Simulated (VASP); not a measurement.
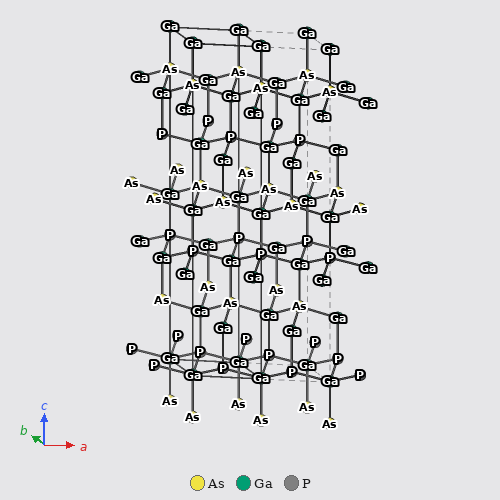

Ga2AsP (space group R3m, No. 160): a cell listed in the Materials Project, as set up for an electronic-structure calculation.

Bonds are taken as As–Ga below 2.8 Å and Ga–P below 2.7 Å; no other contact counts. Atoms with one bond or none are removed and atoms with two bonds are replaced by edges, until no such atom is left.

Q: What kind of net remains, and which atoms are its nodes?

A: A uninodal 4-connected, three-periodic net: As, Ga and P are 4-connected nodes.

Q: Does the net have a name?

A: It is the dia net, known from diamond, zinc blende and cristobalite.

Q: Is the net interpenetrated?

A: It is a single net, without interpenetration.

Q: How many nodes does the smallest cycle have?

A: Six.

Q: Give the first four terms of the coordination sequence (nodes one, two, three … edges away).

A: As, Ga and P: 4, 12, 24, 42.

The PBE single point behind this (4 atoms in its input) needed 6 min (wall time) on one MPI rank of Intel Xeon Platinum 8488C (Sapphire Rapids). Command: `mpirun -np 1 vasp_std > vasp.out`. The host was shared with other jobs, which can slow a run.
